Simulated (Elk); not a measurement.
## AlRu: 6 runs along one coordinate

System: AlRu (Pm-3m, 2 atoms in the cell).
Method: Kohn-Sham DFT of a periodic cell, PBEsol, APW+lo converged, no spin polarisation (Elk 11.2.3 (patched build)).

The 6 runs differ only in the geometry, by an even scaling of the cell at fixed fractional positions. The structure derives from an entry of the Crystallography Open Database.

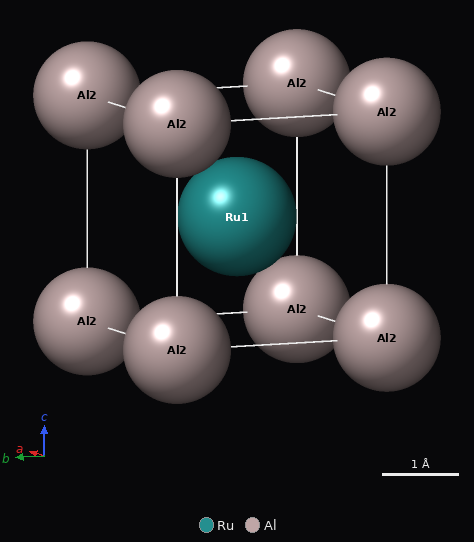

Figure 1. The structure of run 4 (spheres-only view of the cell of the calculation, seen at an oblique angle; atoms are numbered from 1 in the order of the input). An atom can appear more than once, as a periodic image.

## Input of run 4
```
tasks
  0

xctype
  22

rgkmax
  10.0

gmaxvr
  20.0

lmaxapw
  10

lmaxo
  8

nrmtscf
  1.5

nxlo
  2

lorbcnd
  .true.

nempty
  8

epspot
  1e-06

epsengy
  1e-05

maxscl
  120

stype
  3

swidth
  0.001837466

tforce
  .true.

sppath
  './'

avec
  5.69074486931 0.00000000000 0.00000000000
  0.00000000000 5.69074486931 0.00000000000
  0.00000000000 0.00000000000 5.69074486931

atoms
  2
  'Ru.in'
  1
  0.5000000000 0.5000000000 0.5000000000   0.000 0.000 0.000
  'Al.in'
  1
  0.0000000000 0.0000000000 0.0000000000   0.000 0.000 0.000

ngridk
  9 9 9
```

Command:
```bash
OMP_NUM_THREADS=2 elk
```

Lattice vectors (Å) and fractional positions of run 4:
```
   3.011412    0.000000    0.000000
   0.000000    3.011412    0.000000
   0.000000    0.000000    3.011412
Ru  0.500000  0.500000  0.500000
Al  0.000000  0.000000  0.000000
```

Run 2 differs from it as follows:
```diff
-  5.69074486931 0.00000000000 0.00000000000
-  0.00000000000 5.69074486931 0.00000000000
-  0.00000000000 0.00000000000 5.69074486931
+  5.57689929913 0.00000000000 0.00000000000
+  0.00000000000 5.57689929913 0.00000000000
+  0.00000000000 0.00000000000 5.57689929913
```

## Results, with one run withheld

```tsv
run	volume per atom (Å³)	free energy per atom, from the lowest run given (meV)
1	12.584	19.80
2	12.851	?
3	13.119	0.00
4	13.655	10.86
5	13.922	25.87
6	14.190	46.37
```

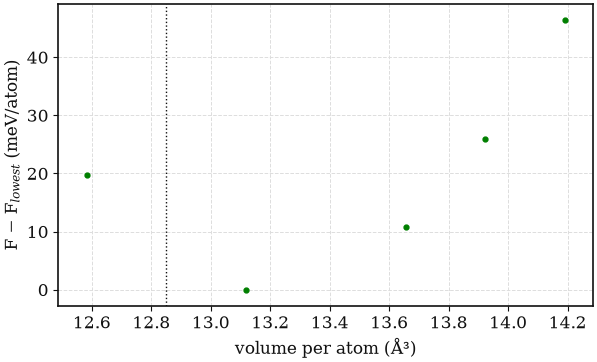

Figure 2. Free energy per atom of the runs given; the dotted line marks run 2.

Estimate the energy of run 2 from the others.

A cubic polynomial in V^(−2/3) (the Birch–Murnaghan form), fitted to the 5 runs given, misses them by at most 0.02 meV per atom. With x = V^(−2/3) − 0.17661 Å⁻², it reads F = 4.1505 − 3305.9 x + 6.2718e+05 x² + 7.2325e+05 x³ (meV per atom). At run 2 it gives 5.65 meV per atom, and the run itself gives 5.64. The fit has its minimum at 13.179 Å³ per atom, where V d²F/dV² gives 220 GPa: the bulk modulus at this level, since symmetry fixes the shape and the positions.

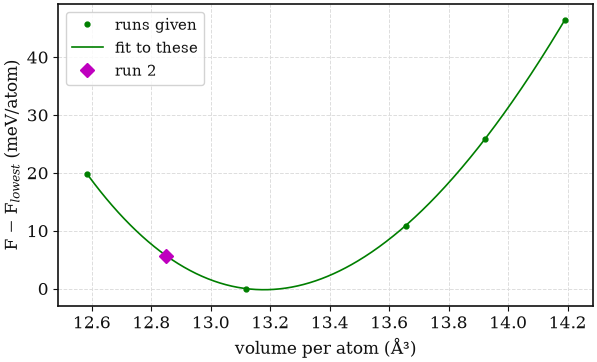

Figure 3. The fit and the withheld run.

## End of the output (run 2)
```
[...]
 core                        :    32.00000000
 valence                     :    25.00000000
 interstitial                :    2.898337637
 muffin-tins (core leakage)
  species : 1 (Ru)
   atom 1                    :    42.86988078     ( -0.1032090612E-05)
  species : 2 (Al)
   atom 1                    :    11.23178159     (  0.8379007385E-03)
 total in muffin-tins        :    54.10166236
 total calculated charge     :    56.99923192
 total charge                :    57.00000000
 error                       :   0.7680803606E-03

┌──────────────────────────────┐
│ Self-consistent loop stopped │
└──────────────────────────────┘

Warning : core states of species 2 leak from the muffin-tin :   0.8379007385E-03

Wrote STATE.OUT

Warning : forces can be off the total's slope at a low rgkmax or by a GGA

Forces :
 species :    1 (Ru)
  atom :    1
   Hellmann-Feynman          :     0.00000000    0.00000000    0.00000000
   IBS                       :    -0.00000000   -0.00000000    0.00000000
   total force               :     0.00000000   -0.00000000    0.00000000
   total magnitude           :     0.00000000
 species :    2 (Al)
  atom :    1
   Hellmann-Feynman          :    -0.00000000    0.00000000    0.00000000
   IBS                       :     0.00000000    0.00000000    0.00000000
   total force               :    -0.00000000    0.00000000    0.00000000
   total magnitude           :     0.00000000
```

The program warns: core states of species 2 leak from the muffin-tin; forces can be off the total's slope: 2 to 8 per cent in diamond at rgkmax 7 and under, 4e-4 Ha/bohr in iron by PBE: check them with a larger rgkmax.

Time and hardware: 6 timed runs behind this (PBEsol equation of state; inputs of 2 atoms) needed 31 to 35 s of wall time each (median 33 s), on 2 threads of Arm Neoverse V1. The hosts were shared, so the times are rough.
